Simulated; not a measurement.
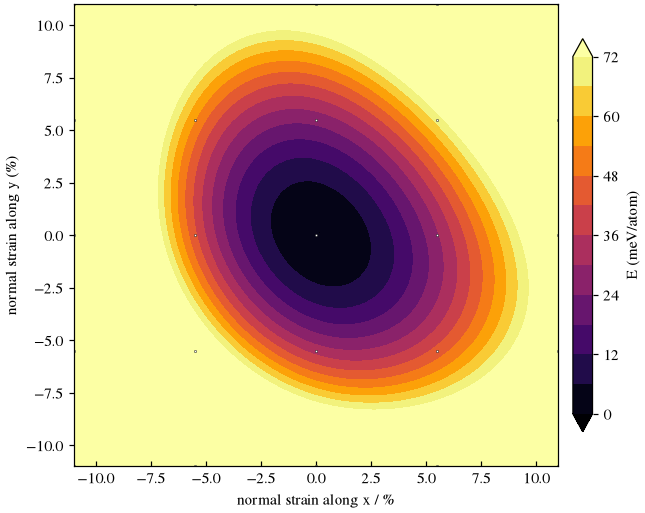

Cu (Cmcm, No. 63; 2 atoms in the cell). The energy is mapped over two homogeneous strains (x along [1 0 0], y along [0 1 0], z along [0 0 1] of the conventional cell). The first coordinate is: normal strain along x; the second: normal strain along y. Nothing is relaxed (fractional coordinates fixed). Grid: 5 × 5 points. All energies are given in meV/atom relative to the lowest grid point. Theory: DFT PBEsol, scalar-relativistic, plane waves, PAW. Settings: cutoff 520 eV, k-mesh 20×20×18 in the order of the run's cell vectors, gaussian smearing 0.15 eV, no spin polarisation.

Drawn: filled contours, dots at the grid points, one colour for all values above the top of the scale. Between grid points the surface is interpolated.

**Where is the minimum, and how stiff is the crystal against these two strains (in GPa)?**

The interpolated minimum is at 0.0 % and 0.0 %. Divided by the cell volume of 23.7 Å³, the second derivatives of the energy there are about 310 GPa along the first strain and 260 GPa along the second, with a cross term of about 75 GPa (clamped ions). Round the minimum the valley is somewhat tilted: raising normal strain along x shifts the best value of normal strain along y downwards (coupling k₁₂/√(k₁₁k₂₂) about 0.3).

PAW datasets: the set soft_1.

Run time: the run behind this (2 atoms in its input) needed 19 min on 2 threads of Arm Neoverse N1. The command was `dft run input.yaml --threads 2 --pin off --max-ram 4096MiB --backend cpu --events-out ev --progress --plain --runs-dir out`. The host was shared, so the time is rough. The program was a development build.
